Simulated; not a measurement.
# Geometry relaxation of Bi₁₇PbSe₂₇ (part 1 of 4)

Bi₁₇PbSe₂₇ (defect cell, 45 atoms in the cell), computed with DFT PBE, scalar-relativistic, plane waves, PAW, spin-polarised.

The structure derives from a Materials Project entry. It belongs to a series of runs on one base structure; here: Pb on a Bi site (c), charge +0, atoms relaxed at the host's cell.

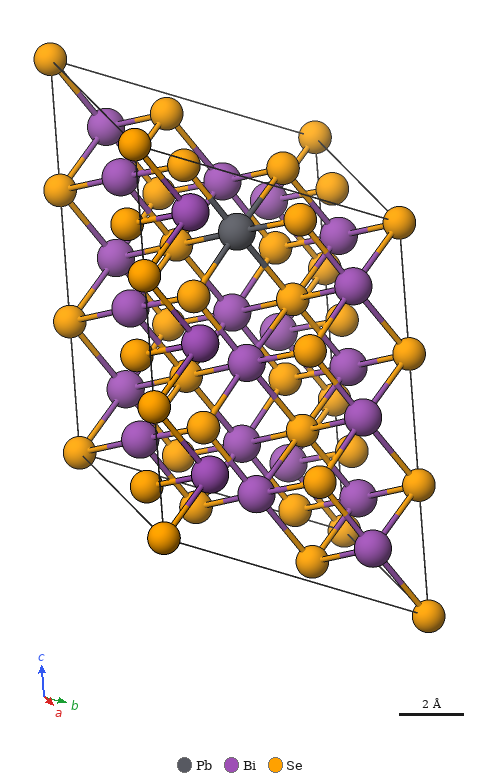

Fig. 1: The input geometry (ball-and-stick view of the cell of the calculation, seen slightly off an axis). An atom can appear more than once, as a periodic image.

Input file
```yaml
crystal:
  lattice:
    - [4.189165098, 4.8372311941, 10.5046279546]
    - [2.094582549, 6.0465389926, -10.5046279546]
    - [-12.5674952941, 0.0, 0.0]
  atoms:
    - { symbol: Pb, position: [0.6587575204, 0.4729939837, 0.7984181708], spin: 0.143 }
    - { symbol: Bi, position: [0.6587575204, 0.4729939837, 0.4650848374] }
    - { symbol: Bi, position: [0.9920908538, 0.806327317, 0.7984181708] }
    - { symbol: Bi, position: [0.6587575204, 0.4729939837, 0.1317515041] }
    - { symbol: Bi, position: [0.9920908538, 0.806327317, 0.4650848374] }
    - { symbol: Bi, position: [0.3254241871, 0.1396606503, 0.7984181708] }
    - { symbol: Bi, position: [0.9920908538, 0.806327317, 0.1317515041] }
    - { symbol: Bi, position: [0.3254241871, 0.1396606503, 0.4650848374] }
    - { symbol: Bi, position: [0.3254241871, 0.1396606503, 0.1317515041] }
    - { symbol: Bi, position: [0.0079091462, 0.193672683, 0.8682484959] }
    - { symbol: Bi, position: [0.0079091462, 0.193672683, 0.5349151626] }
    - { symbol: Bi, position: [0.3412424796, 0.5270060163, 0.8682484959] }
    - { symbol: Bi, position: [0.0079091462, 0.193672683, 0.2015818292] }
    - { symbol: Bi, position: [0.3412424796, 0.5270060163, 0.5349151626] }
    - { symbol: Bi, position: [0.6745758129, 0.8603393497, 0.8682484959] }
    - { symbol: Bi, position: [0.3412424796, 0.5270060163, 0.2015818292] }
    - { symbol: Bi, position: [0.6745758129, 0.8603393497, 0.5349151626] }
    - { symbol: Bi, position: [0.6745758129, 0.8603393497, 0.2015818292] }
    - { symbol: Se, position: [0.6666666667, 0.6666666667, 0.0], spin: 0.143 }
    - { symbol: Se, position: [0.6666666667, 0.6666666667, 0.6666666667], spin: 0.143 }
    - { symbol: Se, position: [0.0, 0.0, 0.0] }
    - { symbol: Se, position: [0.6666666667, 0.6666666667, 0.3333333333] }
    - { symbol: Se, position: [0.0, 0.0, 0.6666666667] }
    - { symbol: Se, position: [0.3333333333, 0.3333333333, 1.0] }
    - { symbol: Se, position: [0.0, 0.0, 0.3333333333] }
    - { symbol: Se, position: [0.3333333333, 0.3333333333, 0.6666666667], spin: 0.143 }
    - { symbol: Se, position: [0.3333333333, 0.3333333333, 0.3333333333] }
    - { symbol: Se, position: [0.3697465576, 0.7042027539, 0.7406159782] }
    - { symbol: Se, position: [0.3697465576, 0.7042027539, 0.4072826449] }
    - { symbol: Se, position: [0.7030798909, 0.0375360873, 0.7406159782] }
    - { symbol: Se, position: [0.3697465576, 0.7042027539, 0.0739493115] }
    - { symbol: Se, position: [0.7030798909, 0.0375360873, 0.4072826449] }
    - { symbol: Se, position: [0.0364132243, 0.3708694206, 0.7406159782] }
    - { symbol: Se, position: [0.7030798909, 0.0375360873, 0.0739493115] }
    - { symbol: Se, position: [0.0364132243, 0.3708694206, 0.4072826449] }
    - { symbol: Se, position: [0.0364132243, 0.3708694206, 0.0739493115] }
    - { symbol: Se, position: [0.2969201091, 0.9624639127, 0.9260506885] }
    - { symbol: Se, position: [0.2969201091, 0.9624639127, 0.5927173551] }
    - { symbol: Se, position: [0.6302534424, 0.2957972461, 0.9260506885], spin: 0.143 }
    - { symbol: Se, position: [0.2969201091, 0.9624639127, 0.2593840218] }
    - { symbol: Se, position: [0.6302534424, 0.2957972461, 0.5927173551], spin: 0.143 }
    - { symbol: Se, position: [0.9635867757, 0.6291305794, 0.9260506885], spin: 0.143 }
    - { symbol: Se, position: [0.6302534424, 0.2957972461, 0.2593840218] }
    - { symbol: Se, position: [0.9635867757, 0.6291305794, 0.5927173551] }
    - { symbol: Se, position: [0.9635867757, 0.6291305794, 0.2593840218] }
  host:
    lattice:
      - [2.094582549, 1.2093077985, 10.5046279546]
      - [-2.094582549, 1.2093077985, 10.5046279546]
      - [0.0, -2.418615597, 10.5046279546]
    atoms:
      - { symbol: Bi, position: [0.3952545123, 0.3952545123, 0.3952545123] }
      - { symbol: Bi, position: [0.6047454877, 0.6047454877, 0.6047454877] }
      - { symbol: Se, position: [0.0, 0.0, 0.0] }
      - { symbol: Se, position: [0.2218479346, 0.2218479346, 0.2218479346] }
      - { symbol: Se, position: [0.7781520654, 0.7781520654, 0.7781520654] }
basis:
  ecutwfc: 420
  xc_grid: 2
kpoints:
  mp_grid: { grid: [2, 2, 2], shift: [0.5, 0.5, 0.5] }
hamiltonian:
  xc: pbe
scf:
  occupations: { method: gaussian, width: 0.01 }
output:
  forces: true
  stress: false
  eigenvalues: true
  populations: true
  charged_corrections: { defect_position: [0.65875752, 0.47299398, 0.79841817] }
  write_density: true
  write_potential: true
  elf: true
  volumetric_format: npy
magnetization:
  spin_polarized: true
relax:
  adjacent_minimum: "off"
  f_tol: 0.025
  max_steps: 45
```

Machine: 4 threads of Arm Neoverse V1, 24 GiB of memory available, shared host.

Launched with:
```bash
dft run input.yaml --threads 4 --pin off --max-ram 10240MiB --backend cpu --events-out ev --progress --plain --runs-dir out
```

Log
```
Engine: dft, aarch64-unknown-linux-gnu
Pseudopotentials: kind: paw
Pseudopotential: Pb, paw, valence charge 14, recommended cutoff 420 eV (normal), Pb.paw
Pseudopotential: Bi, paw, valence charge 15, recommended cutoff 420 eV (normal), Bi.paw
Pseudopotential: Se, paw, valence charge 16, recommended cutoff 420 eV (normal), Se.paw
Functional definition: PBE
  parameter kappa = 0.804
  parameter beta = 0.06672455060314922
  exchange = pbe_x(kappa = kappa, mu = beta*pi^2/3)
  correlation = pbe_c(beta = beta)
Crystal: 45 atoms, lattice volume = 1436.841 Å³
Basis set: ecut = 420 eV, 28041 PW (Γ), exchange–correlation on 180×180×180 points (8 copies of the dense FFT grid, shifted against one another)
Bands: 422, of which v1, the nominal top of the filled ones, is band 351 counted from 1 (350 counted from 0)
Symmetry: 2 space group operations
Space group: Cm (ITA 8), of the structure as read, at distance tolerance 1.1e-4 Å
Magnetic group: BNS 8.32 (UNI 39), of the structure as read, at distance tolerance 1.1e-4 Å
k-points: 4 of 8 (time reversal used)
Non-local potential: Pb, projectors of the file, l = 0: 2, l = 1: 2, l = 2: 2, l = 3: 2
Non-local potential: Bi, projectors of the file, l = 0: 2, l = 1: 2, l = 2: 2, l = 3: 2
Non-local potential: Se, projectors of the file, l = 0: 2, l = 1: 2, l = 2: 3, l = 3: 1
PAW form: soft (Blöchl's): semilocal exchange-correlation on the pseudo side does not see the compensation charge
PAW one-centre angular grid: Pb, 590 points (default); XC on 64 Gauss nodes
PAW one-centre angular grid: Bi, 590 points (default); XC on 64 Gauss nodes
PAW one-centre angular grid: Se, 590 points (default); XC on 64 Gauss nodes
Initial density: superposition of atomic densities (chi_scale 0.1, normalization cell)
Starting moments: Σ|m| = 1.001 μB on 7 of 45 sites
Initial wavefunctions: pseudopotential atomic-orbital guess
Functional: x = pbe(κ = 0.804, μ = 0.2195149727645171), c = pbe(β = 0.06672455060314922)
SCF iter   1: F=—  HF=-370337.828761 eV  |F-HF|=—  |Δ(HF+E_count)|=         —  Δρ=1.57e-2 (↑1.57e-2 ↓1.55e-2)  dr2=3.45e1  dr2_m=1.84e-1  M=0.423 μB ∫|m|=0.466 μB  β_m=0.30  ethr=3.10e-3  ⟨swp⟩=7.1  Hψ=12425  notcnv=0  defer=62
preconditioner: auto → Resta (q_TF=auto, 2.421 Å⁻¹)  ε∞=2.6  [insulator: Δε(μ)=0.010 eV  Ē_g=15.957 eV  σ=0.010 eV  W_gap=0.51  n_scr=338 (ndim 8)  ℏωp=20.3 eV  f_vac=0.106  D(μ)=33.13/eV (n_scr^D=200)  ε∞_Penn≈2.6]
spin=Collinear: Resta preconditioning applied to the charge; magnetization (m = ρ↑ − ρ↓) channel mixes plain (no charge-response kernel on spin).
SCF iter   2: F=—  HF=-370331.561947 eV  |F-HF|=—  |Δ(HF+E_count)|=    6.27e0  Δρ=8.80e-3 (↑8.80e-3 ↓8.64e-3)  dr2=7.42e0  dr2_m=9.17e-2  M=0.509 μB ∫|m|=0.553 μB  β_m=0.30  ethr=3.10e-3  ⟨swp⟩=2.0  Hψ=3998  notcnv=0  defer=510
preconditioner: auto → Kerker (q_TF=auto, 2.421 Å⁻¹)  [metal: Δε(μ)=0.008 eV  Ē_g=9.629 eV  σ=0.010 eV  W_gap=0.42  n_scr=338 (ndim 8)  ℏωp=15.8 eV  f_vac=0.110  D(μ)=26.72/eV (n_scr^D=154)]
spin=Collinear: Kerker preconditioning applied to the charge; magnetization (m = ρ↑ − ρ↓) channel mixes plain (no charge-response kernel on spin).
SCF iter   3: F=—  HF=-370330.487426 eV  |F-HF|=—  |Δ(HF+E_count)|=    1.07e0  Δρ=5.25e-3 (↑5.22e-3 ↓5.25e-3)  dr2=4.12e0  dr2_m=4.55e-2  M=0.541 μB ∫|m|=0.589 μB  β_m=0.30  ethr=1.06e-3  ⟨swp⟩=2.8  Hψ=3586  notcnv=0  defer=510
SCF iter   4: F=—  HF=-370330.111318 eV  |F-HF|=—  |Δ(HF+E_count)|=   3.76e-1  Δρ=2.51e-3 (↑2.43e-3 ↓2.51e-3)  dr2=3.59e-1  dr2_m=2.29e-2  M=0.612 μB ∫|m|=0.665 μB  β_m=0.30  ethr=5.88e-4  ⟨swp⟩=2.0  Hψ=3500  notcnv=0  defer=510
SCF iter   5: F=—  HF=-370330.050974 eV  |F-HF|=—  |Δ(HF+E_count)|=   6.03e-2  Δρ=1.59e-3 (↑1.48e-3 ↓1.59e-3)  dr2=2.63e-1  dr2_m=1.21e-2  M=0.692 μB ∫|m|=0.752 μB  β_m=0.30  ethr=5.12e-5  ⟨swp⟩=3.2  Hψ=6691  notcnv=0  defer=510
SCF iter   6: F=—  HF=-370330.026562 eV  |F-HF|=—  |Δ(HF+E_count)|=   2.44e-2  Δρ=1.05e-3 (↑1.05e-3 ↓8.86e-4)  dr2=3.51e-2  dr2_m=6.95e-3  M=0.790 μB ∫|m|=0.857 μB  β_m=0.30  ethr=3.76e-5  ⟨swp⟩=2.2  Hψ=5602  notcnv=0  defer=510
SCF iter   7: F=—  HF=-370330.020521 eV  |F-HF|=—  |Δ(HF+E_count)|=   6.04e-3  Δρ=7.39e-4 (↑7.35e-4 ↓7.39e-4)  dr2=2.51e-2  dr2_m=4.67e-3  M=0.898 μB ∫|m|=0.973 μB  β_m=0.30  ethr=5.00e-6  ⟨swp⟩=2.1  Hψ=5733  notcnv=0  defer=510
SCF iter   8: F=—  HF=-370330.031431 eV  |F-HF|=—  |Δ(HF+E_count)|=   1.09e-2  Δρ=5.87e-4 (↑5.30e-4 ↓5.87e-4)  dr2=4.57e-3  dr2_m=3.20e-3  M=0.966 μB ∫|m|=1.051 μB  β_m=1.00  ethr=3.58e-6  ⟨swp⟩=2.0  Hψ=5732  notcnv=0  defer=510
SCF iter   9: F=—  HF=-370330.030938 eV  |F-HF|=—  |Δ(HF+E_count)|=   4.93e-4  Δρ=1.66e-4 (↑1.36e-4 ↓1.66e-4)  dr2=6.51e-4  dr2_m=1.73e-4  M=1.000 μB ∫|m|=1.118 μB  β_m=1.00  ethr=6.53e-7  ⟨swp⟩=2.5  Hψ=5736  notcnv=0  defer=510
SCF iter  10: F=—  HF=-370330.031831 eV  |F-HF|=—  |Δ(HF+E_count)|=   8.93e-4  Δρ=8.53e-5 (↑7.67e-5 ↓8.53e-5)  dr2=3.88e-4  dr2_m=1.12e-5  M=1.000 μB ∫|m|=1.132 μB  β_m=0.30  ethr=9.29e-8  ⟨swp⟩=2.0  Hψ=4587  notcnv=0  defer=510
Mixer restart at iter 10: flushing history
spin-set hold released at iteration 10 (site moments contracting): the magnetisation degrees of freedom join the quasi-Newton model from the next iteration; the mixer history was flushed
SCF iter  11: F=—  HF=-370330.032057 eV  |F-HF|=—  |Δ(HF+E_count)|=   2.26e-4  Δρ=6.57e-5 (↑5.96e-5 ↓6.57e-5)  dr2=2.69e-4  dr2_m=6.47e-6  M=1.000 μB ∫|m|=1.133 μB  β_m=0.64  ethr=5.54e-8  ⟨swp⟩=2.2  Hψ=3892  notcnv=0  defer=510
preconditioner: auto → Resta (q_TF=auto, 2.421 Å⁻¹)  ε∞=3.7  [insulator: Δε(μ)=0.060 eV  Ē_g=9.557 eV  σ=0.010 eV  W_gap=1.00  n_scr=338 (ndim 8)  ℏωp=15.8 eV  f_vac=0.123  D(μ)=0.00/eV (n_scr^D=0)  ε∞_Penn≈3.7]
spin=Collinear: Resta preconditioning applied to the charge; magnetization (m = ρ↑ − ρ↓) channel mixes plain (no charge-response kernel on spin).
SCF iter  12: F=—  HF=-370330.032633 eV  |F-HF|=—  |Δ(HF+E_count)|=   5.75e-4  Δρ=2.12e-5 (↑2.11e-5 ↓2.12e-5)  dr2=6.86e-5  dr2_m=2.61e-7  M=1.000 μB ∫|m|=1.136 μB  β_m=0.66  ethr=3.84e-8  ⟨swp⟩=2.0  Hψ=4598  notcnv=0  defer=510
SCF iter  13: F=—  HF=-370330.032706 eV  |F-HF|=—  |Δ(HF+E_count)|=   7.33e-5  Δρ=1.42e-5 (↑1.42e-5 ↓1.40e-5)  dr2=3.42e-5  dr2_m=4.80e-8  M=1.000 μB ∫|m|=1.136 μB  β_m=0.76  ethr=9.78e-9  ⟨swp⟩=2.0  Hψ=5670  notcnv=0  defer=510
SCF iter  14: F=-370330.032758 eV  HF=-370330.032748 eV  |F-HF|=9.17e-6  |Δ(HF+E_count)|=   4.21e-5  Δρ=6.73e-6 (↑6.55e-6 ↓6.73e-6)  dr2=9.87e-6  dr2_m=6.06e-9  M=1.000 μB ∫|m|=1.137 μB  ethr=2.23e-9  ⟨swp⟩=17.5  Hψ=33019  notcnv=0
SCF 1 converged in 14 iterations: F = -370330.032758 eV  dr2 = 9.87e-6
  greatest PAW one-centre occupation: 1.000 electrons in one spin orbital (limit 2), on the Se atom at site 40 (counted from 0), in its partial waves of l = 2
relax step   1: F+E_penalty+E_count = -370330.03275751 eV  Δ(F+E_penalty+E_count) = +0.000e0 eV  max|allowed force component| = 2.269e-1 eV/Å  Δτ_max = 0.0000 Å  (14 SCF iters, dr2 threshold 1.56e-5 eV, accepted)
Initial density: handed on by an earlier stage of this run
Starting moments: Σ|m| = 1.001 μB on 7 of 45 sites; this step starts from the density that it was given
Initial wavefunctions: those handed on with the density
iter 1 solved again at ethr=7.58e-6 eV; its pass at ethr=3.10e-3 eV (dr2=5.31e-2 eV) is discarded
SCF iter   1: F=—  HF=-370330.067090 eV  |F-HF|=—  |Δ(HF+E_count)|=         —  Δρ=9.48e-4 (↑9.48e-4 ↓8.84e-4)  dr2=5.02e-2  dr2_m=7.74e-3  M=0.994 μB ∫|m|=1.119 μB  β_m=0.30  ethr=7.58e-6  ⟨swp⟩=2.0  Hψ=9284  notcnv=0  defer=510
preconditioner: auto → Resta (q_TF=auto, 2.421 Å⁻¹)  ε∞=3.7  [insulator: Δε(μ)=0.032 eV  Ē_g=9.553 eV  σ=0.010 eV  W_gap=0.98  n_scr=338 (ndim 8)  ℏωp=15.8 eV  f_vac=0.121  D(μ)=2.23/eV (n_scr^D=0)  ε∞_Penn≈3.7]
spin=Collinear: Resta preconditioning applied to the charge; magnetization (m = ρ↑ − ρ↓) channel mixes plain (no charge-response kernel on spin).
SCF iter   2: F=—  HF=-370330.063360 eV  |F-HF|=—  |Δ(HF+E_count)|=   3.73e-3  Δρ=6.72e-4 (↑6.72e-4 ↓6.31e-4)  dr2=1.34e-2  dr2_m=3.98e-3  M=0.987 μB ∫|m|=1.112 μB  β_m=0.50  ethr=7.16e-6  ⟨swp⟩=2.5  Hψ=3364  notcnv=0  defer=510
SCF iter   3: F=—  HF=-370330.063495 eV  |F-HF|=—  |Δ(HF+E_count)|=   1.35e-4  Δρ=2.18e-4 (↑2.18e-4 ↓2.12e-4)  dr2=1.86e-3  dr2_m=3.80e-4  M=0.978 μB ∫|m|=1.106 μB  β_m=0.55  ethr=1.91e-6  ⟨swp⟩=2.0  Hψ=3972  notcnv=0  defer=510
SCF iter   4: F=—  HF=-370330.063284 eV  |F-HF|=—  |Δ(HF+E_count)|=   2.11e-4  Δρ=5.92e-5 (↑5.61e-5 ↓5.92e-5)  dr2=2.45e-4  dr2_m=1.27e-5  M=0.972 μB ∫|m|=1.102 μB  β_m=0.57  ethr=2.66e-7  ⟨swp⟩=2.0  Hψ=5245  notcnv=0  defer=510
SCF iter   5: F=—  HF=-370330.063310 eV  |F-HF|=—  |Δ(HF+E_count)|=   2.54e-5  Δρ=2.44e-5 (↑2.44e-5 ↓2.41e-5)  dr2=4.58e-5  dr2_m=2.29e-6  M=0.969 μB ∫|m|=1.100 μB  β_m=0.64  ethr=3.49e-8  ⟨swp⟩=2.0  Hψ=5559  notcnv=0  defer=510
SCF iter   6: F=—  HF=-370330.063322 eV  |F-HF|=—  |Δ(HF+E_count)|=   1.22e-5  Δρ=1.21e-5 (↑1.21e-5 ↓9.21e-6)  dr2=8.91e-6  dr2_m=4.75e-7  M=0.968 μB ∫|m|=1.099 μB  β_m=0.66  ethr=6.53e-9  ⟨swp⟩=2.0  Hψ=5067  notcnv=0  defer=510
iter 7 did not close the SCF: its close was put off for a magnetic moment that had not settled (scf_convergence_deferred on its scf_iter line)
SCF iter   7: F=-370330.063325 eV  HF=-370330.063325 eV  |F-HF|=1.48e-7  |Δ(HF+E_count)|=   3.15e-6  Δρ=4.34e-6 (↑4.34e-6 ↓3.87e-6)  dr2=1.37e-6  dr2_m=8.74e-8  M=0.967 μB ∫|m|=1.098 μB  β_m=0.72  ethr=4.59e-10  ⟨swp⟩=16.4  Hψ=34758  notcnv=0
SCF iter   8: F=-370330.063326 eV  HF=-370330.063326 eV  |F-HF|=2.56e-8  |Δ(HF+E_count)|=   8.18e-7  Δρ=1.77e-6 (↑1.58e-6 ↓1.77e-6)  dr2=2.95e-7  dr2_m=1.07e-8  M=0.967 μB ∫|m|=1.097 μB  ethr=1.96e-10  ⟨swp⟩=7.5  Hψ=21881  notcnv=0
SCF 2 converged in 8 iterations: F = -370330.063326 eV  dr2 = 2.95e-7
relax step   2: F+E_penalty+E_count = -370330.06332591 eV  Δ(F+E_penalty+E_count) = -3.057e-2 eV  max|allowed force component| = 5.223e-2 eV/Å  Δτ_max = 0.0858 Å  (8 SCF iters, dr2 threshold 3.22e-6 eV, accepted)
```

The PBE relaxation behind this (45 atoms in its input) needed 26 min of wall time on 4 threads of Arm Neoverse V1. The machine was shared with other jobs. The program was a development build.
